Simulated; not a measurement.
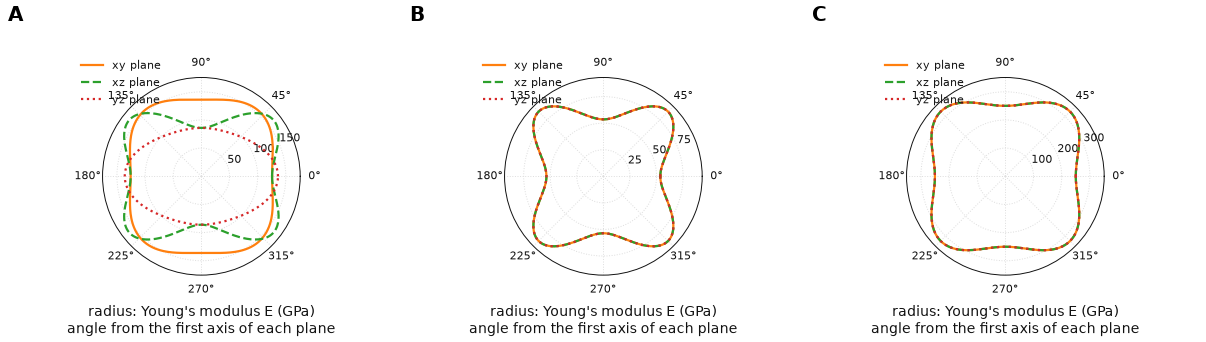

Each panel shows the Young's modulus as a function of direction in the xy, xz and yz planes for one of these solids: Cu₃Sn, Pmmn (No. 59), 13.4 Å³/atom, ions relaxed; TiCo₂, Fd-3m (No. 227), 11.4 Å³/atom, ions clamped; ZnSe, F-43m (No. 216), 21.5 Å³/atom, ions relaxed.

Method: elastic stress-strain coefficients at zero temperature from small strains of the given cell, Voigt order xx yy zz yz xz xy, Cartesian axes of the cell vectors; plane waves with PAW datasets, Γ-centred k mesh. Level: LDA, no spin polarisation.

Match the panels to the solids.

Answer. A is Cu₃Sn (E along x, y, z: 126, 136, 86 GPa); B is ZnSe (E along x, y, z: 53.6, 53.6, 53.6 GPa); C is TiCo₂ (E along x, y, z: 250, 250, 250 GPa).

For Cu₃Sn, limits of the calculation: metal sensitive to the k mesh.

For TiCo₂, limits of the calculation: metal sensitive to the k mesh; no spin polarisation, a magnetic state may lie lower.

For ZnSe, limits of the calculation: coarse k mesh.

Run times: 3 timed runs behind this (LDA elastic-constant; inputs of 2 to 8 atoms) needed 7.3 s to 45 min of wall time each, on 2 to 4 threads of Intel Xeon 6975P-C (Granite Rapids) or Intel Xeon at 2.5 GHz (Skylake/Cascade Lake). The hosts were shared with other jobs. The program was a development build.
